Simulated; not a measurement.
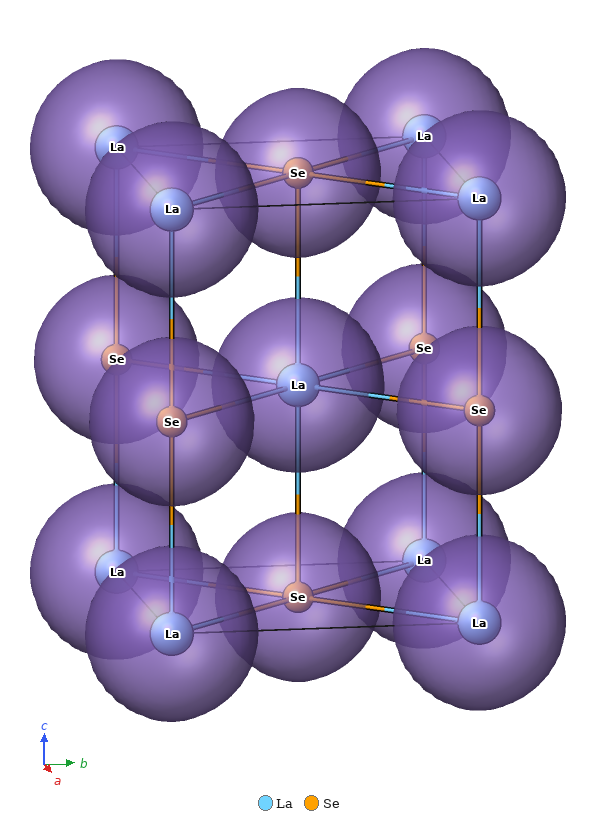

Figure. LaSe. Isosurface of the valence pseudo-density at 0.4 e/Å³ (purple), seen slightly off an axis. Sticks mark near contacts.

Space group I4/mmm; changed on purpose from its base cell (zz strain of -2 %, PAW files); computed without spin polarisation.

These are results of DFT, PBEsol, PAW with the program's default frozen-core files, scalar-relativistic, not measurements.

Question: What does this surface tell about the bonding?

Answer: At this value the density breaks into separate islands; it holds about 75 % of the electrons treated as valence (semicore included). It bridges none of the near contacts. It is pinched off along the sampled La–Se (2.96 Å) and La–Se (3.02 Å) contacts. On the grid the lowest density along these lines, outside the cores, is 0.25 e/Å³ (La–Se, 2.96 Å) and 0.22 e/Å³ (La–Se, 3.02 Å).

Question: Does the calculation give a band gap?

Answer: It has no gap at the Fermi level at this level of theory.

The run behind this (2 atoms in its input) needed 3 s on one thread of Intel Xeon 6975P-C (Granite Rapids), with a peak memory of 0.49 GiB. The host was shared with other jobs. The program was a development build.
